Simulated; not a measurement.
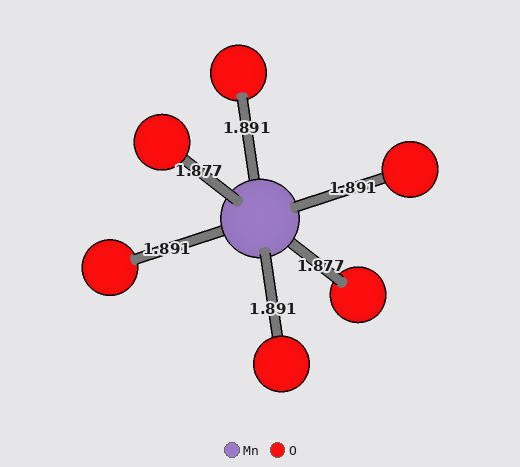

The surroundings of site Mn1 (at 0.000, 0.000, 0.000) in MnO$_{2}$ (P4_2/mnm), with bond lengths in Å.

Source of the atomic positions: a calculation's input that goes back to an entry of the Crystallography Open Database (an earlier step may have relaxed or displaced it).

```
CELL_PARAMETERS angstrom
4.39600 0.00000 0.00000
0.00000 4.39600 0.00000
0.00000 0.00000 2.87100
ATOMIC_POSITIONS crystal
Mn 0.00000 0.00000 0.00000
Mn 0.50000 0.50000 0.50000
O 0.30200 0.30200 0.00000
O 0.19800 0.80200 0.50000
O 0.69800 0.69800 0.00000
O 0.80200 0.19800 0.50000
```

Bond valence s = exp((R0 − d)/b), R0 fitted to published crystal structures with b = 0.37 Å; R0 in Å: Mn4+–O 1.757.

Q: Calculate the bond-valence sum of Mn1 from the bonds drawn.

A: 2 × 0.723 + 4 × 0.696 = 4.23 v.u., against a formal valence of 4: overbonded (bonds short for this ion) by 0.23.

Q: And over the whole structure?

A:
```json
{"site": "Mn1", "x, y, z": "0.000, 0.000, 0.000", "formal valence": "+4", "bond-valence sum": "4.36", "difference": "0.36"}
{"site": "O1", "x, y, z": "0.302, 0.302, 0.000", "formal valence": "−2", "bond-valence sum": "2.18", "difference": "0.18"}
```

These sums include all anions within 5 Å. The global instability index (root mean square of the differences over all atoms) is 0.26 v.u.: above 0.2, which by the usual rule of thumb marks a strained structure, or a parameter that doesn't suit the bond. The cell was not relaxed for this table, and a volume that is off by a few per cent shifts all sums together.

Run time: the calculation behind this (6 atoms in its input) took 5.5 min on 2 threads (processor not recorded). The program was a development build.
